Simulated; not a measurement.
System: GaP, space group F-43m (No. 216).

Starting cell:
```xyz
8
Lattice="5.4505 0.0000 0.0000 0.0000 -5.4505 0.0000 0.0000 0.0000 -5.4505" Properties=species:S:1:pos:R:3 pbc="T T T"
Ga    0.0000   -2.7252   -2.7252
Ga    2.7252    0.0000   -2.7252
Ga    2.7252   -2.7252    0.0000
Ga    0.0000    0.0000    0.0000
P     4.0879   -4.0879   -4.0879
P     1.3626   -1.3626   -4.0879
P     1.3626   -4.0879   -1.3626
P     4.0879   -1.3626   -1.3626
```

How it was computed, with an electronic-structure code: one atom of a crystal moved along a line, all else fixed, by plane-wave density functional theory with PAW datasets, free energies less that of the undisturbed cell; scalar-relativistic. Level: r2SCAN, no spin polarisation.

- wave cutoff: 500 eV
- k mesh: 6×6×6
- occupations: Gaussian
- smearing width: 0.05 eV
- k shift: (0, 0, 0) (mesh steps)
- start: relaxed
- moved atom: 5
- direction: (0.5774, 0.5774, 0.5774) (Cartesian unit vector)

What does the calculation give for the energy change and force along the direction (sum over moved atoms) against displacement? The displacement takes the values −0.20, −0.10, 0.00, 0.05, 0.15, 0.20 Å.

The energy rises on both sides of the starting structure, which is therefore a minimum along this path. The energy change is 0.2085 eV/cell at displacement −0.20 Å and 0.3007 eV/cell at 0.20 Å; the lowest computed point is at displacement 0.00 Å (0.0000 eV/cell). The force along the direction (sum over moved atoms) falls from 1.90 eV/Å at displacement −0.20 Å to −3.30 eV/Å at 0.20 Å, and changes sign near 0.00 Å.

```
displacement (Å)  energy change (eV/cell)  force along the direction (sum over moved atoms) (eV/Å)
           -0.20                   0.2085                                                     1.90
           -0.10                   0.0571                                                     1.09
            0.00                   0.0000                                                     0.00
            0.05                   0.0163                                                    -0.67
            0.15                   0.1613                                                    -2.30
            0.20                   0.3007                                                    -3.30
```

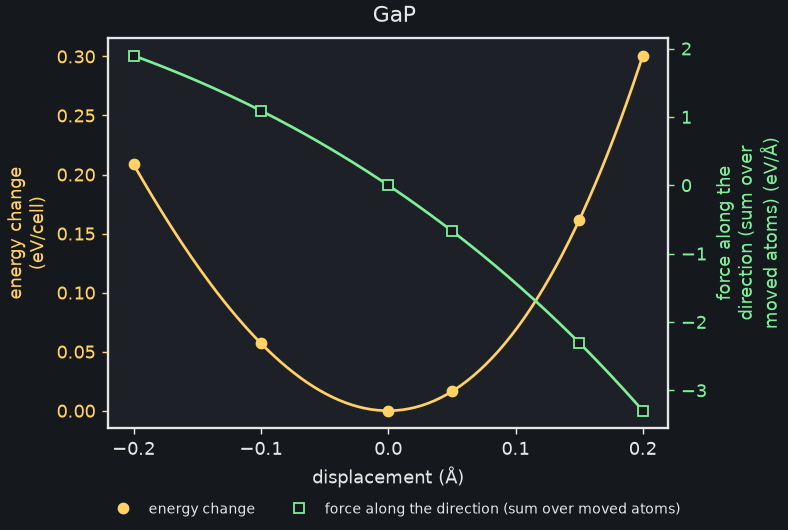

Cost: 6 of the runs behind this (r2SCAN single point; inputs of 8 atoms) needed 19 to 85 s of wall time each (median 79 s), on 1 to 2 threads of Arm Neoverse V1 or Intel Xeon at 2.5 GHz (Skylake/Cascade Lake). Launch command of the longest: `dft run input.yaml --threads 1 --pin off --max-ram 2560MiB --backend cpu --events-out ev --progress --plain --runs-dir out`. The hosts were shared, and the program was a development build.
